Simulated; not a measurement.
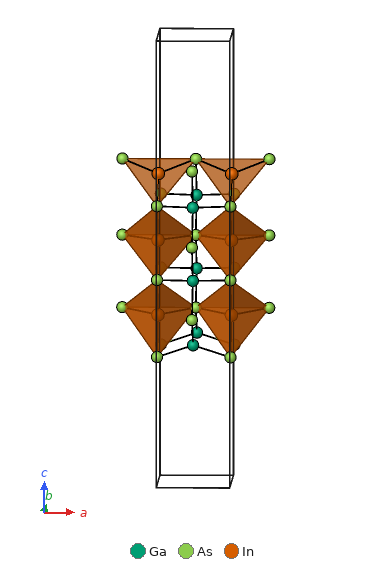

View from the side at a slight tilt, drawn as a polyhedral model. Lines trace the edges of the simulation cell. Some neighbours outside the box are added.

InGaAs₂, a = 4.14 Å, b = 5.90 Å, c = 25.36 Å, α = 90.00°, β = 90.00°, γ = 90.00°.

The numbers come from an electronic-structure code, DFT PBEsol, scalar-relativistic, plane waves, PAW, using an energy cutoff of 420 eV, an 8×6×1 k-point grid, Gaussian smearing of 0.1 eV, no spin polarisation.

What is the electronic character?

Answer. A semiconductor at this level, with a gap of 0.59 eV on the k-mesh (the true edges may lie between mesh points, so the gap can be somewhat smaller).

Provenance: a structure based on an entry of the Materials Project, from which, or from its relaxed cell, a slab was cut. The atoms were relaxed in a fixed cell with the program, DFT PBEsol, scalar-relativistic, plane waves, PAW.

The PBEsol relaxation behind this (12 atoms in its input) took 20 min (wall time) on one thread of Arm Neoverse V2, with a peak memory of 1.3 GiB. The host was shared with other jobs. The program was a development build.
